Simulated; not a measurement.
System: cubic perovskite-type BaLiF$_{3}$, space group Pm-3m (No. 221), 5 atoms in the cell.

```
Ba F Li
1.0
     3.98858    0.00000    0.00000
     0.00000    3.98858    0.00000
     0.00000    0.00000    3.98858
Ba F Li
1 3 1
Direct
  0.00000 0.00000 0.00000
  0.50000 0.00000 0.50000
  0.50000 0.50000 0.00000
  0.00000 0.50000 0.50000
  0.50000 0.50000 0.50000
```

Method: PBEsol, built-in PAW, no spin polarisation, no spin-orbit coupling, 7×7×7 k mesh, 420 eV cutoff, Fermi-Dirac smearing of 0.05 eV.

What does the calculation give for the electronic structure? The path is Γ–X–M–Γ–R–X|M–R.

The material is gapped. The gap along this path is 6.58 eV and direct: both edges lie at Γ. Three bands meet at the valence-band top at Γ: it is triply degenerate (spin aside). The top valence band spans 0.5 eV and the lowest conduction band 2.7 eV. The direct gaps are 9.01 eV at M, 6.58 eV at Γ and 8.15 eV at R.

The PAW data sets were made with another functional. LDA, GGA and most meta-GGA functionals understate gaps. The cell comes from a database of computed structures, and whether it is the stable form of this composition wasn't checked.

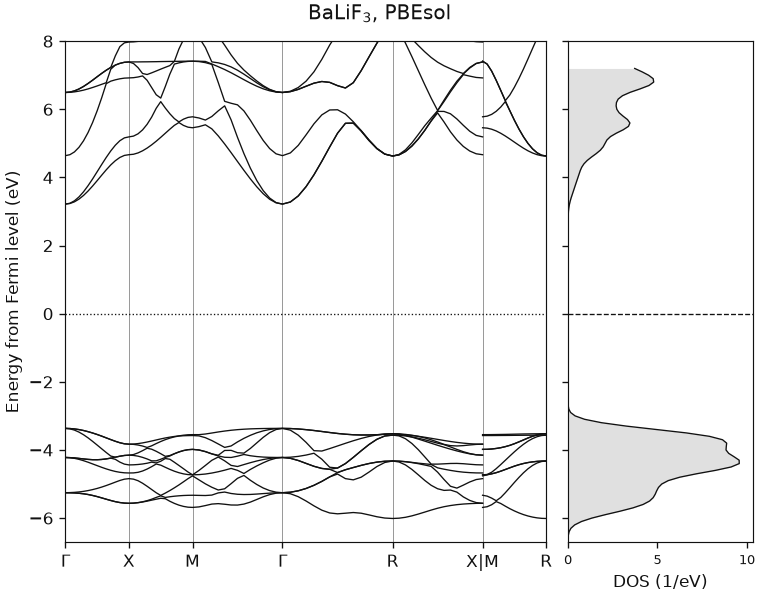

Band structure and density of states. Energies are counted from the Fermi level. The DOS curve is built from the levels of the k mesh with Gaussians 0.55 eV wide, which also blur the band edges; ripples of that width can come from the mesh.

The PBEsol band structure behind this (5 atoms in its input) took 2.1 s (wall time) on 2 threads of Intel Xeon 6975P-C (Granite Rapids), with a peak memory of 0.39 GiB. Launch command: `dft run input.yaml --threads 2 --pin off --max-ram 5632MiB --backend cpu --events-out ev --progress --plain --runs-dir out`. The host was shared, so the time is rough. The program was a development build.
